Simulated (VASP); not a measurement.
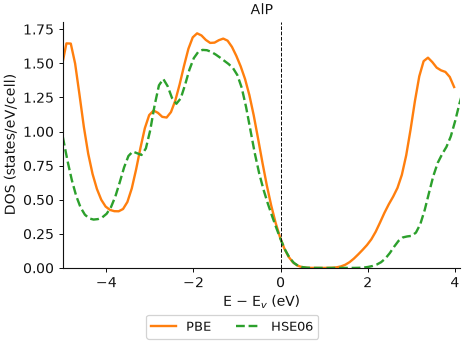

Total densities of states of zincblende AlP, space group F-43m, 2 atoms in the primitive cell (cubic a = 5.506 Å), by two methods on the same cell. The DOS curves are built from the levels of the k mesh with Gaussians 0.55 eV wide, which also blur the band edges; ripples of that width can come from the mesh. Each is counted from its own valence-band top.

How do the methods compare?

Answer. PBE gives a gap of 1.63 eV and HSE06 gives a gap of 2.33 eV.

Settings. PBE: VASP PAW PBE potentials, release 64 (Al, P), no spin polarisation, no spin-orbit coupling, 10×10×10 k mesh, 600 eV cutoff, Gaussian smearing of 0.02 eV (VASP 6.6.1). HSE06: VASP PAW PBE potentials, release 64 (Al, P), no spin polarisation, no spin-orbit coupling, 8×8×8 k mesh, 450 eV cutoff, Gaussian smearing of 0.02 eV (VASP 6.6.1).

Gaps are the smallest over all k points computed. The cell was derived from a database entry in an earlier step, so it needn't be the measured one. HSE06: the PAW data sets were made with another functional. LDA, GGA and most meta-GGA functionals understate gaps.

Wall-clock times with 2 atoms in the input: PBE band structure, 23 s; HSE06 band structure, 14 min. They ran on 2 MPI ranks of Intel Xeon Platinum 8488C (Sapphire Rapids). Launch command: `mpirun -np 2 vasp_std > vasp.out`. Each time covers all that its run computed. The hosts were shared, so the times are rough.
